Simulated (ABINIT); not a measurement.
# GaSe: band-structure run (part 1 of 3)

The run: band-structure run of GaSe (R3m, 4 atoms in the cell). Method and program: Kohn-Sham DFT of a periodic cell, LDA, JTH PAW LDA v2.0, no spin polarisation (ABINIT 10.8.3).

The structure derives from a Materials Project entry.

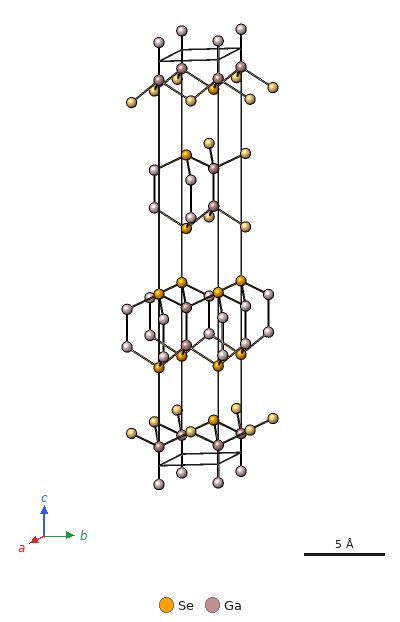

Figure 1. The structure as given in the input (ball-and-stick view of the cell 3 times as large as that of the calculation, set on its symmetry axes, seen slightly off an axis; neighbours outside the cell are drawn fainter). An atom can appear more than once, as a periodic image.

**Input file**
```
ndtset 2

pp_dirpath "./"
pseudos "Se.LDA_PW-JTH.xml, Ga.LDA_PW-JTH.xml"

acell 3*1.0
rprim
     3.5660837737     2.0588794267    16.4494964066
    -3.5660837737     2.0588794267    16.4494964066
     0.0000000000    -4.1177588534    16.4494964066
ntypat 2
znucl 34 31
natom 4
typat 1 1 2 2
xred
     0.5759746700     0.5759746700     0.5759746700
     0.7576723700     0.7576723700     0.7576723700
     0.9535395200     0.9535395200     0.9535395200
     0.0468134400     0.0468134400     0.0468134400

ecut 17.0
pawecutdg 34.0

ixc 7

occopt 3
tsmear 0.05 eV

nstep 100

iomode 3
prtwf 0
prteig 0
prtebands 0
enunit 1
prtden1 1

kptopt1 1
ngkpt1 8 8 8
nshiftk1 1
shiftk1 0.0 0.0 0.0
nband1 23
tolvrs1 1.0e-9

iscf2 -2
getden2 1
nband2 29
nbdbuf2 4
tolwfr2 1.0e-11
kptopt2 -2
ndivsm2 8
prteig2 1
kptbounds2
     0.0000000000     0.0000000000     0.0000000000
     0.5000000000     0.0000000000     0.0000000000
     0.5000000000     0.1771106304    -0.1771106304
```

Hardware: 1 thread of Arm Neoverse V1, 24 GiB of memory available, shared host.

Run as:
```bash
abinit run.abi > log 2>&1
```

**Log**
```
.Version 10.8.3 of ABINIT
 DATASET    1 : space group R3 m (#160); Bravais hR (rhombohedral)
================================================================================
 Values of the parameters that define the memory need for DATASET  1.
     intxc =       0    ionmov =       0      iscf =      17    lmnmax =      18
     lnmax =       6     mgfft =      64  mpssoang =       3    mqgrid =    3001
     natom =       4  nloc_mem =       2    nspden =       1   nspinor =       1
    nsppol =       1      nsym =       6    n1xccc =       1    ntypat =       2
    occopt =       3   xclevel =       1
       mpw =        2482          nfft =      262144          nkpt =          65
 PAW method is used; the additional fine FFT grid is defined by:
   mgfftf=        90    nfftf =    729000
================================================================================
================================================================================

 DATASET    2 : space group R3 m (#160); Bravais hR (rhombohedral)
================================================================================
 Values of the parameters that define the memory need for DATASET  2.
     intxc =       0    ionmov =       0      iscf =      -2    lmnmax =      18
     lnmax =       6     mgfft =      64  mpssoang =       3    mqgrid =    3001
     natom =       4  nloc_mem =       2    nspden =       1   nspinor =       1
    nsppol =       1      nsym =       6    n1xccc =       1    ntypat =       2
    occopt =       3   xclevel =       1
       mpw =        2470          nfft =      262144          nkpt =          22
 PAW method is used; the additional fine FFT grid is defined by:
   mgfftf=        90    nfftf =    729000
================================================================================
================================================================================

--------------------------------------------------------------------------------
------------- Echo of variables that govern the present computation ------------
--------------------------------------------------------------------------------
 -outvars: echo values of preprocessed input variables --------
            acell      1.0000000000E+00  1.0000000000E+00  1.0000000000E+00 Bohr
              amu      7.89600000E+01  6.97230000E+01
             ecut      1.70000000E+01 Hartree
           enunit           1
           getden1          0
           getden2          1
             iscf1         17
             iscf2         -2
                       outvar_i_n : Printing only first  50 k-points.
              ixc           7
           jdtset        1    2
                       outvar_i_n : Printing only first  50 k-points.
           kptopt1          1
           kptopt2         -2
         kptrlatt        8    0    0      0    8    0      0    0    8
          kptrlen1     5.70573404E+01
          kptrlen2     3.00000000E+01
            natom           4
            nband1         23
            nband2         29
           nbdbuf1          0
           nbdbuf2          4
           ndtset           2
           ndivsm1          0
           ndivsm2          8
            ngfft          64      64      64
          ngfftdg          90      90      90
             nkpt1         65
             nkpt2         22
            nstep         100
             nsym           6
           ntypat           2
                       prtocc : prtvol=0, do not print more k-points.
           occopt           3
        pawecutdg      3.40000000E+01 Hartree
        prtebands           0
           prteig1          0
           prteig2          1
            prtwf           0
            rprim      3.5660837737E+00  2.0588794267E+00  1.6449496407E+01
                      -3.5660837737E+00  2.0588794267E+00  1.6449496407E+01
                       0.0000000000E+00 -4.1177588534E+00  1.6449496407E+01
           shiftk1     0.00000000E+00  0.00000000E+00  0.00000000E+00
           shiftk2     5.00000000E-01  5.00000000E-01  5.00000000E-01
          spgroup         160
           tolvrs1     1.00000000E-09
           tolvrs2     0.00000000E+00
           tolwfr1     0.00000000E+00
           tolwfr2     1.00000000E-11
           tsmear      1.83746611E-03 Hartree
            typat      1  1  2  2
           useylm           1
                       outvars : Printing only first  50 k-points.
           xangst     -6.9662010923E-17 -4.6520884920E-17  1.5041057751E+01
                       7.2469124840E-17 -3.1936604777E-17  1.9785928908E+01
                       7.9592215052E-17 -7.4574624075E-17  2.4900822441E+01
                      -5.7320053503E-18  1.9579249448E-18  1.2224906602E+00
            xcart     -1.3164212203E-16 -8.7911731634E-17  2.8423479793E+01
                       1.3694679853E-16 -6.0351436420E-17  3.7389986783E+01
                       1.5040748820E-16 -1.4092561544E-16  4.7055734723E+01
                      -1.0831920264E-17  3.6999419208E-18  2.3101725392E+00
             xred      5.7597467000E-01  5.7597467000E-01  5.7597467000E-01
                       7.5767237000E-01  7.5767237000E-01  7.5767237000E-01
                       9.5353952000E-01  9.5353952000E-01  9.5353952000E-01
                       4.6813440000E-02  4.6813440000E-02  4.6813440000E-02
            znucl       34.00000   31.00000

================================================================================

 chkinp: Checking input parameters for consistency, jdtset=   1.

 chkinp: Checking input parameters for consistency, jdtset=   2.

================================================================================
== DATASET  1 ==================================================================

--- !DatasetInfo
iteration_state: {dtset: 1, }
dimensions: {natom: 4, nkpt: 65, mband: 23, nsppol: 1, nspinor: 1, nspden: 1, mpw: 2482, }
cutoff_energies: {ecut:  17.0, pawecutdg:  34.0, }
electrons: {nelect:   3.80000000E+01, charge:   0.00000000E+00, occopt:   3.00000000E+00, tsmear:   1.83746611E-03, }
meta: {optdriver: 0, ionmov: 0, optcell: 0, iscf: 17, paral_kgb: 0, }
...

 Exchange-correlation functional for the present dataset will be:
  LDA: Perdew-Wang 92 LSD fit to Ceperley-Alder data - ixc=7
  J.P.Perdew and Y.Wang, PRB 45, 13244 (1992)

 Real(R)+Recip(G) space primitive vectors, cartesian coordinates (Bohr,Bohr^-1):
 R(1)=  3.5660838  2.0588794 16.4494964  G(1)=  0.1402098  0.0809502  0.0202640
 R(2)= -3.5660838  2.0588794 16.4494964  G(2)= -0.1402098  0.0809502  0.0202640
 R(3)=  0.0000000 -4.1177589 16.4494964  G(3)=  0.0000000 -0.1619004  0.0202640
 Unit cell volume ucvol=  7.2464669E+02 bohr^3
 Angles (23,13,12)=  2.42799649E+01  2.42799649E+01  2.42799649E+01 degrees

 Coarse grid specifications (used for wave-functions):

 getcut: wavevector=  0.0000  0.0000  0.0000  ngfft=  64  64  64
         ecut(hartree)=     17.000   => boxcut(ratio)=   2.03371

 Fine grid specifications (used for densities):

 getcut: wavevector=  0.0000  0.0000  0.0000  ngfft=  90  90  90
         ecut(hartree)=     34.000   => boxcut(ratio)=   2.02203

--- Pseudopotential description ------------------------------------------------
- pspini: atom type   1  psp file is ./Se.LDA_PW-JTH.xml
 Pseudopotential format is: paw10
 basis_size (lnmax)=  4 (lmn_size=  8), orbitals=   0   0   1   1
 Spheres core radius: rc_sph= 2.21132333
 Shapefunction is BESSEL type: shapef(r,l)=aa(1,l)*jl(q(1,l)*r)+aa(2,l)*jl(q(2,l)*r)
 Radius for shape functions =  2.00656599
 Compensation charge density is not taken into account in XC energy/potential

- pspini: atom type   2  psp file is ./Ga.LDA_PW-JTH.xml
 Pseudopotential format is: paw10
 basis_size (lnmax)=  6 (lmn_size= 18), orbitals=   0   0   1   1   2   2
 Spheres core radius: rc_sph= 2.10359248
 Shapefunction is BESSEL type: shapef(r,l)=aa(1,l)*jl(q(1,l)*r)+aa(2,l)*jl(q(2,l)*r)
 Radius for shape functions =  1.80829011
 Compensation charge density is not taken into account in XC energy/potential

   4.02147770E+03                                ecore*ucvol(ha*bohr**3)
--------------------------------------------------------------------------------

================================================================================

--- !BeginCycle
iteration_state: {dtset: 1, }
solver: {iscf: 17, nstep: 100, nline: 4, wfoptalg: 10, }
tolerances: {tolvrs: 1.00E-09, }
...

     iter   Etot(hartree)      deltaE(h)  residm     nres2
 ETOT  1  -177.96908246013    -1.780E+02 5.764E-02 1.351E+01
 ETOT  2  -178.02762603613    -5.854E-02 1.595E-02 1.764E+00
 ETOT  3  -178.02643783444     1.188E-03 5.121E-04 1.719E-01
 ETOT  4  -178.02634018716     9.765E-05 4.970E-04 2.101E-02
 ETOT  5  -178.02633808457     2.103E-06 2.786E-04 5.619E-03
 ETOT  6  -178.02634193548    -3.851E-06 1.341E-04 1.902E-03
 ETOT  7  -178.02634094109     9.944E-07 9.064E-05 2.881E-04
 ETOT  8  -178.02634163712    -6.960E-07 4.560E-05 1.460E-04
 ETOT  9  -178.02634155991     7.722E-08 3.458E-05 4.096E-05
 ETOT 10  -178.02634154094     1.896E-08 2.293E-05 9.776E-06
 ETOT 11  -178.02634153035     1.059E-08 1.624E-05 6.765E-07
 ETOT 12  -178.02634153287    -2.513E-09 1.024E-05 5.122E-07
 ETOT 13  -178.02634153328    -4.169E-10 7.032E-06 6.905E-07
 ETOT 14  -178.02634153321     6.983E-11 5.669E-06 6.343E-07
 ETOT 15  -178.02634153308     1.349E-10 4.016E-06 6.576E-07
 ETOT 16  -178.02634153286     2.151E-10 3.955E-06 3.923E-07
 ETOT 17  -178.02634153273     1.373E-10 3.486E-06 2.772E-07
 ETOT 18  -178.02634153241     3.172E-10 3.454E-06 4.335E-08
 ETOT 19  -178.02634153236     4.971E-11 3.006E-06 4.777E-09
 ETOT 20  -178.02634153237    -1.359E-11 2.986E-06 2.132E-09
 ETOT 21  -178.02634153237     9.663E-13 2.571E-06 7.121E-10

 At SCF step   21       nres2   =  7.12E-10 < tolvrs=  1.00E-09 =>converged.

 Cartesian components of stress tensor (hartree/bohr^3)
  sigma(1 1)=  8.61470370E-05  sigma(3 2)=  0.00000000E+00
  sigma(2 2)=  8.61470370E-05  sigma(3 1)=  0.00000000E+00
  sigma(3 3)=  6.64022795E-05  sigma(2 1)=  0.00000000E+00

--- !ResultsGS
iteration_state: {dtset: 1, }
comment   : Summary of ground state results
lattice_vectors:
- [  3.5660838,   2.0588794,  16.4494964, ]
- [ -3.5660838,   2.0588794,  16.4494964, ]
- [  0.0000000,  -4.1177589,  16.4494964, ]
lattice_lengths: [  16.95706,   16.95706,   16.95706, ]
lattice_angles: [ 24.280,  24.280,  24.280, ] # degrees, (23, 13, 12)
lattice_volume:   7.2464669E+02
convergence: {deltae:  9.663E-13, res2:  7.121E-10, residm:  2.571E-06, diffor: null, }
etotal    :  -1.78026342E+02
entropy   :   0.00000000E+00
fermie    :   5.45773536E-02
cartesian_stress_tensor: # hartree/bohr^3
- [  8.61470370E-05,   0.00000000E+00,   0.00000000E+00, ]
- [  0.00000000E+00,   8.61470370E-05,   0.00000000E+00, ]
- [  0.00000000E+00,   0.00000000E+00,   6.64022795E-05, ]
pressure_GPa:  -2.3409E+00
xred      :
- [  5.7597E-01,   5.7597E-01,   5.7597E-01, Se]
- [  7.5767E-01,   7.5767E-01,   7.5767E-01, Se]
- [  9.5354E-01,   9.5354E-01,   9.5354E-01, Ga]
- [  4.6813E-02,   4.6813E-02,   4.6813E-02, Ga]
cartesian_forces: # hartree/bohr
- [ -2.08316917E-19,  -3.17335331E-19,   2.47376452E-03, ]
- [ -3.69227312E-19,   2.38396039E-19,  -2.30921167E-03, ]
- [  2.95989023E-19,  -2.31833664E-21,   4.85650199E-04, ]
- [  2.81555206E-19,   8.12576287E-20,  -6.50203049E-04, ]
force_length_stats: {min:   4.85650199E-04, max:   2.47376452E-03, mean:   1.47970736E-03, }
...

 Integrated electronic density in atomic spheres:
 ------------------------------------------------
 Atom  Sphere_radius  Integrated_density
    1        2.21132          3.96479206
    2        2.21132          3.96276570
    3        2.10359         11.05222726
    4        2.10359         11.05370941

================================================================================

 ----iterations are completed or convergence reached----

 Mean square residual over all n,k,spin=   61.800E-10; max=  25.712E-07
 reduced coordinates (array xred) for    4 atoms
       0.575974670000      0.575974670000      0.575974670000
       0.757672370000      0.757672370000      0.757672370000
       0.953539520000      0.953539520000      0.953539520000
       0.046813440000      0.046813440000      0.046813440000
 rms dE/dt=  2.8623E-02; max dE/dt=  3.8103E-02; dE/dt below (all hartree)
    1      -0.040574370618     -0.040574370618     -0.040574370618
    2       0.038103178970      0.038103178970      0.038103178970
    3      -0.007870891275     -0.007870891275     -0.007870891275
    4       0.010813322646      0.010813322646      0.010813322646

 cartesian coordinates (angstrom) at end:
    1     -0.00000000000000    -0.00000000000000    15.04105775101080
    2      0.00000000000000    -0.00000000000000    19.78592890815012
    3      0.00000000000000    -0.00000000000000    24.90082244101311
    4     -0.00000000000000     0.00000000000000     1.22249066015955

 cartesian forces (hartree/bohr) at end:
    1     -0.00000000000000    -0.00000000000000     0.00247376451793
    2     -0.00000000000000     0.00000000000000    -0.00230921166826
    3      0.00000000000000    -0.00000000000000     0.00048565019914
    4      0.00000000000000     0.00000000000000    -0.00065020304881
 frms,max,avg= 1.0045973E-03 2.4737645E-03   0.000E+00  0.000E+00 -7.162E-06 h/b

 cartesian forces (eV/Angstrom) at end:
    1     -0.00000000000000    -0.00000000000000     0.12720608604773
    2     -0.00000000000000     0.00000000000000    -0.11874443830275
    3      0.00000000000000    -0.00000000000000     0.02497313732689
    4      0.00000000000000     0.00000000000000    -0.03343478507188
 frms,max,avg= 5.1658472E-02 1.2720609E-01   0.000E+00  0.000E+00 -3.683E-04 e/A
 length scales=  1.000000000000  1.000000000000  1.000000000000 bohr
              =  0.529177210544  0.529177210544  0.529177210544 angstroms
 Fermi (or HOMO) energy (eV) =   1.48513   Average Vxc (eV)=  -8.79974
 Eigenvalues (   eV  ) for nkpt=  65  k points:
 kpt#   1, nband= 23, wtk=  0.00195, kpt=  0.0000  0.0000  0.0000 (reduced coord)
 -13.99081  -13.86240  -13.86240  -13.80094  -13.80094  -13.79940  -13.79940  -13.64564
 -13.64470  -13.64470  -12.94374  -12.66553   -5.70764   -2.65609   -0.12908   -0.12908
  -0.06599   -0.01862   -0.01862    2.63470    3.26844    5.17004    5.17004
 prteigrs : prtvol=0 or 1, do not print more k-points.

--- !EnergyTerms
iteration_state     : {dtset: 1, }
comment             : Components of total free energy in Hartree
kinetic             :  1.67467427916686E+01
hartree             :  7.93629492657407E+01
xc                  : -1.58226589815520E+01
Ewald energy        : -7.51316634580639E+01
psp_core            :  5.54957023630276E+00
local_psp           : -1.95717796285174E+02
PAW spherical_terms :  6.98651647541115E+00
internal            : -1.78026339955667E+02
'-kT*entropy'       : -7.63919625605034E-09
total_energy        : -1.78026339963306E+02
total_energy_eV     : -4.84434349869983E+03
...
```

Timing: the LDA band structure behind this (4 atoms in its input) took 11 min of wall time on one thread of Arm Neoverse V1. The machine was shared with other jobs.
